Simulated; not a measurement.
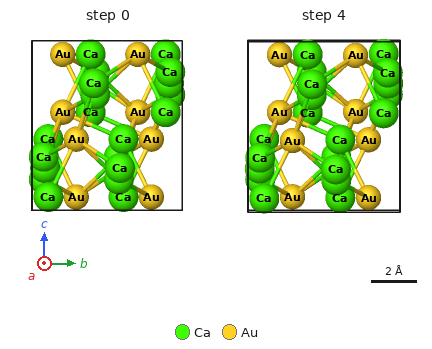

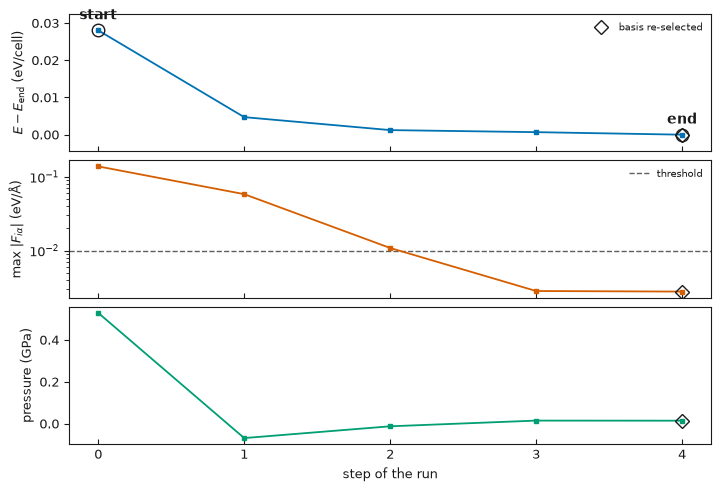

First and last geometry of a relaxation of crystalline Ca5Au2 (built on the database_15 type), with the history of the run. The picture is a ball-and-stick view of the conventional cell (2 times the calculation's cell), seen along the a axis. Lengths and directions refer to the drawn axes.

Case: structure reported for this formula (C2/c, No. 15).

Level of theory: DFT PBE, scalar-relativistic, plane waves, PAW.

Input file:
```yaml
crystal:
  lattice:
    - [8.4285, -3.4045, 0.0]
    - [8.4285, 3.4045, 0.0]
    - [-0.97888, 0.0, 7.6839]
  atoms:
    - { symbol: Ca, position: [0.4127, 0.5873, 0.25] }
    - { symbol: Ca, position: [0.5873, 0.4127, 0.75] }
    - { symbol: Ca, position: [0.6402, 0.7978, 0.3169] }
    - { symbol: Ca, position: [0.2022, 0.3598, 0.1831] }
    - { symbol: Ca, position: [0.3598, 0.2022, 0.6831] }
    - { symbol: Ca, position: [0.7978, 0.6402, 0.8169] }
    - { symbol: Ca, position: [0.9824, 0.2012, 0.4209] }
    - { symbol: Ca, position: [0.7988, 0.0176, 0.0791] }
    - { symbol: Ca, position: [0.0176, 0.7988, 0.5791] }
    - { symbol: Ca, position: [0.2012, 0.9824, 0.9209] }
    - { symbol: Au, position: [0.8143, 0.4043, 0.0794] }
    - { symbol: Au, position: [0.5957, 0.1857, 0.4206] }
    - { symbol: Au, position: [0.1857, 0.5957, 0.9206] }
    - { symbol: Au, position: [0.4043, 0.8143, 0.5794] }
basis:
  ecutwfc: 420
kpoints:
  mp_grid: { grid: [6, 6, 6] }
hamiltonian:
  xc: pbe
scf:
  occupations: { method: gaussian, width: 0.1 }
output:
  forces: true
  stress: true
  eigenvalues: true
relax:
  adjacent_minimum: "off"
  f_tol: 0.01
  max_steps: 80
  cell: { stress_tol: 0.05 }
```

Command:
```bash
dft run input.yaml --threads 4 --pin off --max-ram 10240MiB --backend cpu --events-out ev --progress --plain --runs-dir out
```

Read the history and describe the run.

It converged. Over 3 accepted moves (4 points after the start) the energy falls by 28.1 meV per cell of the calculation. Largest force component: 0.14 eV/Å at the start, 0.0028 eV/Å at the end. Pressure: 0.53 GPa at the start and 0.01 GPa at the end. The SCF was repeated once at an unchanged geometry on a basis and grid sized afresh for the cell, which shifted the energy by 0.7 meV per cell of the calculation at most. The largest moves relative to the cell, 0.066 Å, are those of Ca1 and Ca2. Ca2 goes along +b. By element the largest moves are Ca 0.066 Å, Au 0.029 Å. Cell: a 16.857 → 16.870 Å (+0.1 %), b 6.809 → 6.895 Å (+1.3 %), c 7.746 → 7.787 Å (+0.5 %), β 97.3° → 97.7°. Volume +1.8 %. Some distances before and after: Ca1–Au13 3.059 → 3.105 Å, Ca3–Au14 3.040 → 3.058 Å, Ca3–Au12 3.256 → 3.239 Å, Ca10–Au14 2.980 → 2.996 Å. Among the angles between lasting bonds that change: Au13–Ca1–Au14 149.6° → 146.6°. The space group stays C2/c (No. 15).

The PBE cell relaxation behind this (14 atoms in its input) needed 4 min of wall time on 4 threads of Intel Xeon Platinum 8375C (Ice Lake), with a peak memory of 2.7 GiB. The host was shared with other jobs. The program was a development build.
